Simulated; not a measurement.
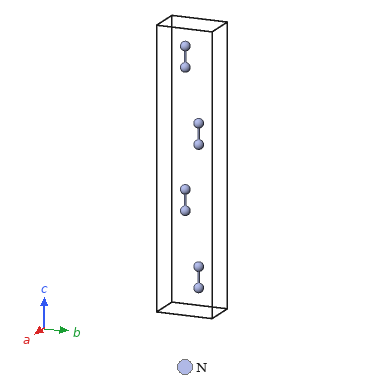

System: N, space group P6_3/mmc (No. 194). The picture shows the cell.

The given structure:
```xyz
8
Lattice="-3.8166 0.0000 0.0000 -1.9083 -3.3052 0.0000 0.0000 0.0000 14.8290" Properties=species:S:1:pos:R:3 pbc="T T T"
N    -1.9083   -1.1017   13.5265
N    -1.9083   -1.1017    6.1120
N    -1.9083   -1.1017   12.4243
N    -1.9083   -1.1017    5.0098
N    -3.8166   -2.2035    2.4047
N    -3.8166   -2.2035    9.8192
N    -3.8166   -2.2035    1.3026
N    -3.8166   -2.2035    8.7171
```

Calculation: rigid slide of a crystal across a plane by tilting cell vector c, one fault a cell, unrelaxed, by plane-wave density functional theory with PAW datasets, free energies less that of the undisturbed cell; scalar-relativistic. Level: PBE with D3(BJ), no spin polarisation.

wave cutoff 420 eV; k mesh 7×7×2; occupations Gaussian; smearing width 0.05 eV; k shift (0, 0, 0) (mesh steps); start relaxed; height of the cut 0 (fraction of cell vector c); slip vector (1, 1) (multiples of cell vectors a and b).

Describe the result: the fault energy against slip. The slip takes the values 0.0000, 0.0833, 0.1667, 0.2500, 0.3333, 0.4167, 0.5000, 0.5833, 0.6667, 0.7500, 0.8333, 0.9167.

The highest fault energy among the points, a lower bound to the barrier to rigid slip along this vector, is 272 mJ/m² at slip 0.667; a local minimum of 0.1 mJ/m² at slip 0.333 lies on this line, which needn't make it a metastable fault. The spacing at cut is 2.6 Å.

```
slip (fraction of the slip vector)  fault energy (mJ/m²)
                            0.0000                   0.0
                            0.0833                   8.1
                            0.1667                  14.7
                            0.2500                   8.1
                            0.3333                   0.1
                            0.4167                  18.3
                            0.5000                  90.9
                            0.5833                 207.6
                            0.6667                 272.3
                            0.7500                 207.7
                            0.8333                  91.0
                            0.9167                  18.4
```

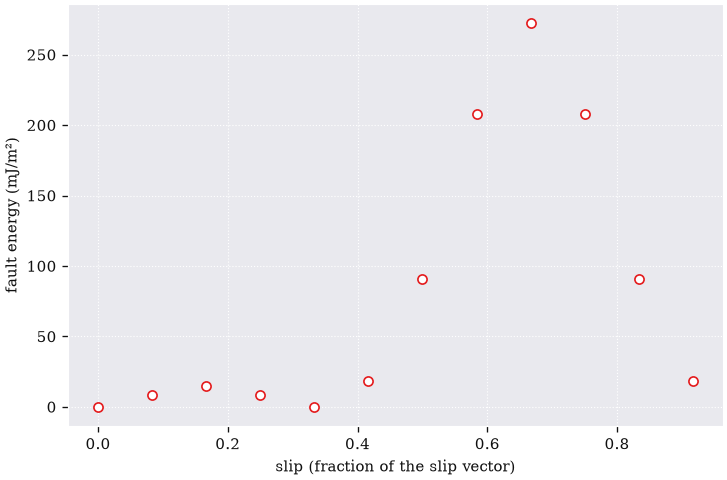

Keep in mind: odd k mesh can miss points on the zone edge.

Time and hardware: 12 of the runs behind this (PBE+D3(BJ) single point; inputs of 8 atoms) needed 2.7 to 4.6 s of wall time each (median 4.3 s), on 2 threads of Arm Neoverse V1. Launch command: `dft run input.yaml --threads 2 --pin off --max-ram 5120MiB --backend cpu --events-out ev --progress --plain --runs-dir out`. The hosts were shared, and the program was a development build.
